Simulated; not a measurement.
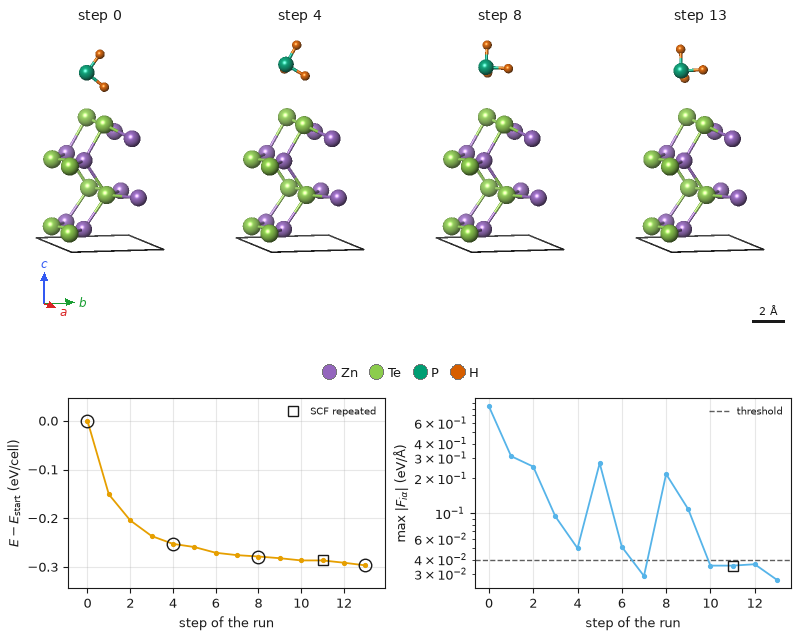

Frames of a constrained relaxation of a slab of composition Zn$_{8}$Te$_{8}$PH$_{3}$ (cut from the F-43m phase), marked on the history of the run. The picture is a ball-and-stick view of the cell of the calculation, outlined in the plane, without the vacuum (origin shifted), seen slightly off an axis.

Case: 1 PH3 a cell, inverted, over a top Te site. The slab is the (1 1 0) face of ZnTe with PH3 on it. 8 atoms are held fixed.

Theory: DFT PBE+D3(BJ), scalar-relativistic, plane waves, PAW. Settings: plane-wave cutoff 420 eV; k-point mesh 2 × 3 × 1; occupations gaussian; smearing width 0.05 eV; no spin polarisation; dipole correction; atoms relaxed in a fixed cell; force threshold 0.04 eV/Å; at most 100 steps.

Question: Describe the path.

Answer: The energy falls by 0.297 eV per cell of the calculation in 12 accepted moves (13 points after the start). The largest force component left free by the constraints goes from 0.84 to 0.027 eV/Å. 1 step only repeated the SCF at the same geometry. The forces were under the threshold at step 7 (counted from 0), but the run went on from there. The atom that moves furthest is an H atom (1.49 Å at 81° to the normal (+c side)). By element the largest moves are H 1.49 Å, P 0.57 Å, Te 0.05 Å, Zn 0.04 Å. The cell stays as it was. Near-neighbour distances that change, for instance: H–P 1.453 → 1.434 Å, Te–Zn 2.632 → 2.638 Å, Te–Zn 2.702 → 2.696 Å. Cost: 6 min on 4 threads of Arm Neoverse V2, with other jobs on the host, peak memory 3 GiB. From step 0 to 4: an H atom moves most (0.72 Å), energy −0.253 eV per cell of the calculation. From step 4 to 8: an H atom moves most (0.64 Å), energy −26.0 meV per cell of the calculation. From step 8 to 13: an H atom moves most (0.64 Å), energy −18.2 meV per cell of the calculation.

```tsv
step	E − E(0), meV/atom	largest force component, eV/Å	note
0	0.00	0.8369	
1	-7.55	0.3116	
2	-10.22	0.2531	
3	-11.82	0.0941	
4	-12.63	0.0501	
5	-12.95	0.2710	
6	-13.54	0.0515	
7	-13.79	0.0288	
8	-13.93	0.2185	
9	-14.10	0.1085	
10	-14.33	0.0354	
11	-14.33	0.0354	same geometry, SCF repeated
12	-14.56	0.0364	
13	-14.83	0.0267
```

Limits of the set-up: the periodic images lie only 6.1 Å apart, so the values are limited by the cell's size.
